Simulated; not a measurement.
Y$_{2}$C: several calculations on one system

**1. Relaxation**

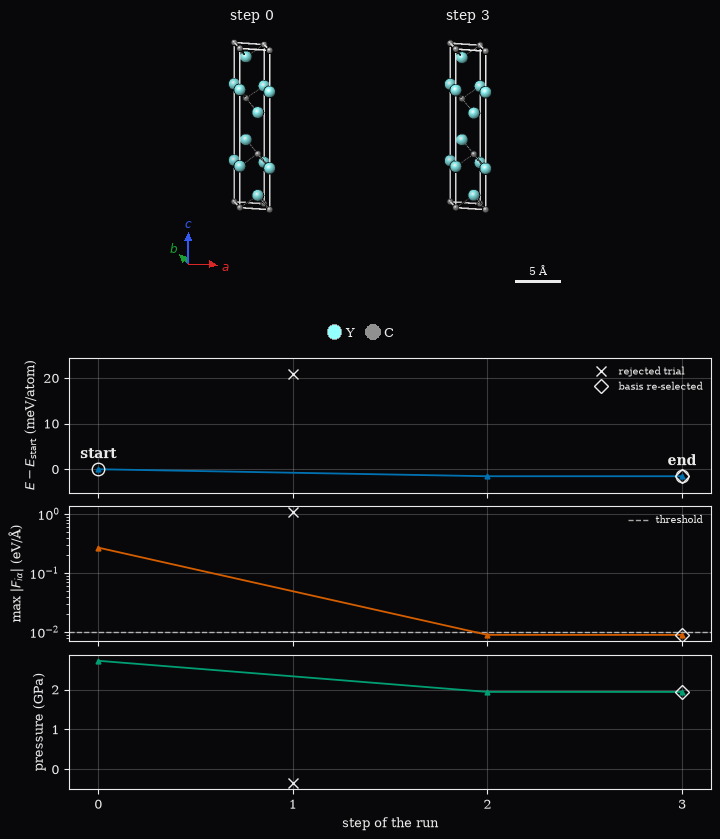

First and last geometry of a relaxation of a crystal of Y₂C (set up in R-3m), with the history of the run. A ball-and-stick model of the conventional cell (3 times the calculation's cell), seen slightly off an axis. Lengths and directions refer to the drawn axes.

Case: volume × 0.97, shape and atoms relaxed.

Theory: DFT PBEsol, scalar-relativistic, plane waves, PAW. Settings: plane-wave cutoff 420 eV; k-point mesh 12 × 12 × 12; occupations gaussian; smearing width 0.1 eV; no spin polarisation; cell relaxed at fixed volume; force threshold 0.01 eV/Å; at most 30 steps.

Q: Read the history and describe the run.

A: It converged. The energy falls by 1.5 meV per atom in 1 accepted move (3 points after the start). The largest force component goes from 0.27 to 0.0089 eV/Å. The pressure goes from 2.72 to 1.94 GPa. The line search rejected the trial step at point 1 of the run, counted from 0. The SCF was repeated once at an unchanged geometry on a basis and grid sized afresh for the cell, which shifted the energy by less than 0.05 meV per atom at most. The largest moves relative to the cell, 0.019 Å, are those of Y atoms. C stays in place. The drawn cell changes at constant volume: a = b 3.527 → 3.535 Å (+0.2 %), c 18.079 → 17.998 Å (−0.4 %). Near-neighbour distances that change, for instance: Y–Y 3.339 → 3.362 Å, C–Y 2.428 → 2.439 Å, Y–Y 3.527 → 3.535 Å. The space group stays R-3m (No. 166). Cost: 55 s on 1 thread of Arm Neoverse V1 (shared host), peak memory 0.47 GiB.

**2. Relaxation**

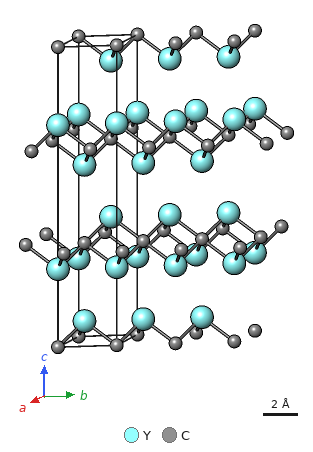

This is the input geometry for a relaxation of a crystal of Y$_{2}$C (set up in R-3m). A ball-and-stick model of the conventional cell (3 times the calculation's cell), repeated 1 × 3 × 1 with one cell outlined, seen slightly off an axis. Lengths and directions refer to the drawn axes.

Case: volume × 1.03, shape and atoms relaxed.

The calculation used DFT PBEsol, scalar-relativistic, plane waves, PAW.

Input file:
```yaml
crystal:
  lattice:
    - [1.7990806863, 1.0386997185, 6.1481169864]
    - [-1.7990806863, 1.0386997185, 6.1481169864]
    - [0.0, -2.077399437, 6.1481169864]
  atoms:
    - { symbol: "Y", position: [0.2601510103, 0.2601510103, 0.2601510103] }
    - { symbol: "Y", position: [0.7398489897, 0.7398489897, 0.7398489897] }
    - { symbol: C, position: [0.0, 0.0, 0.0] }
basis:
  ecutwfc: 420
kpoints:
  mp_grid: { grid: [12, 12, 12] }
hamiltonian:
  xc: pbesol
scf:
  occupations: { method: gaussian, width: 0.1 }
output:
  forces: true
  stress: true
  eigenvalues: true
relax:
  adjacent_minimum: "off"
  f_tol: 0.01
  max_steps: 30
  cell: { stress_tol: 0.1, fix: [volume] }
```

Command:
```bash
dft run input.yaml --threads 1 --pin off --max-ram 2560MiB --backend cpu --events-out ev --progress --plain --runs-dir out
```

Q: Where does the relaxation end?

A: The largest moves relative to the cell, 0.019 Å, are those of Y1 and Y2. Y2 goes along −c. C stays in place. The drawn cell changes at constant volume: a = b 3.598 → 3.590 Å (−0.2 %), c 18.444 → 18.529 Å (+0.5 %). Some distances before and after: Y1–Y2 3.406 → 3.384 Å, Y1–C3 2.477 → 2.467 Å, Y1–Y1 3.598 → 3.590 Å. The space group stays R-3m (No. 166). After 1 accepted move (3 points after the start) the energy has fallen by 4.6 meV per cell of the calculation. The largest force component goes from 0.25 to 0.009 eV/Å. Pressure: −2.41 GPa at the start and −1.72 GPa at the end. The line search rejected the trial step at point 1 of the run, counted from 0. The SCF was repeated once at an unchanged geometry on a basis and grid sized afresh for the cell, which shifted the energy by less than 0.05 meV per cell of the calculation at most. Cost: 60 s on 1 thread of Arm Neoverse V1, with other jobs on the host, peak memory 0.48 GiB.

**3. A change**

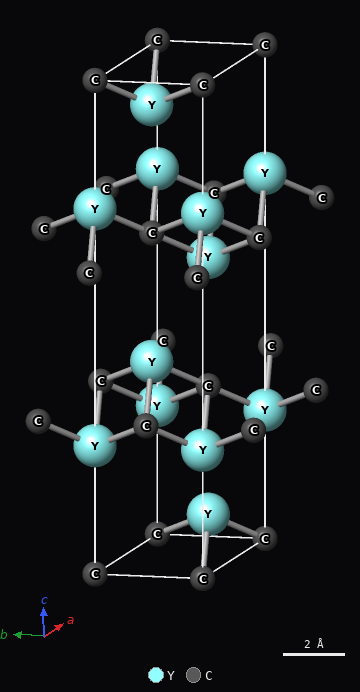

The starting point is solid Y2C (set up in R-3m). Style: ball-and-stick. Shown: the conventional cell (3 times the calculation's cell), from a free direction. Lengths and directions refer to the drawn axes.

All numbers below come from an electronic-structure code, DFT PBEsol, scalar-relativistic, plane waves, PAW. Set-up: plane-wave cutoff 420 eV; k-point mesh 12 × 12 × 12; occupations gaussian; smearing width 0.1 eV; no spin polarisation.

The variant: The volume is changed by −6.0 %. The cell's shape and the atoms are relaxed at that volume.

### Predict the response.

The energy rises by 16.8 meV per atom. The pressure goes from 0.0 to 4.2 GPa. Cell: a = b 3.563 → 3.505 Å (−1.6 %), c 18.264 → 17.744 Å (−2.8 %). Volume −6.0 %. The largest moves relative to the cell, 0.036 Å, are those of Y atoms. C stays in place. Near-neighbour distances before and after: C–Y 2.453 → 2.424 Å. The space group stays R-3m (No. 166).

Drawn alike, the variant:

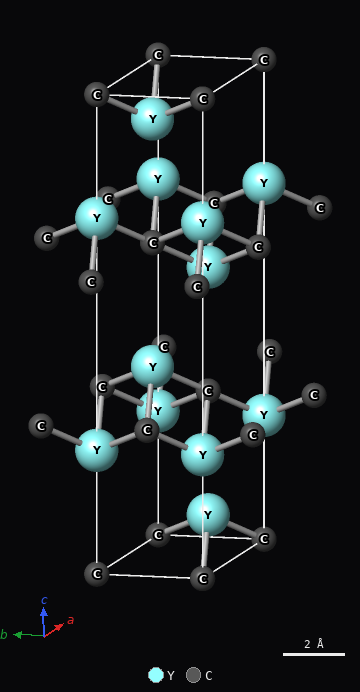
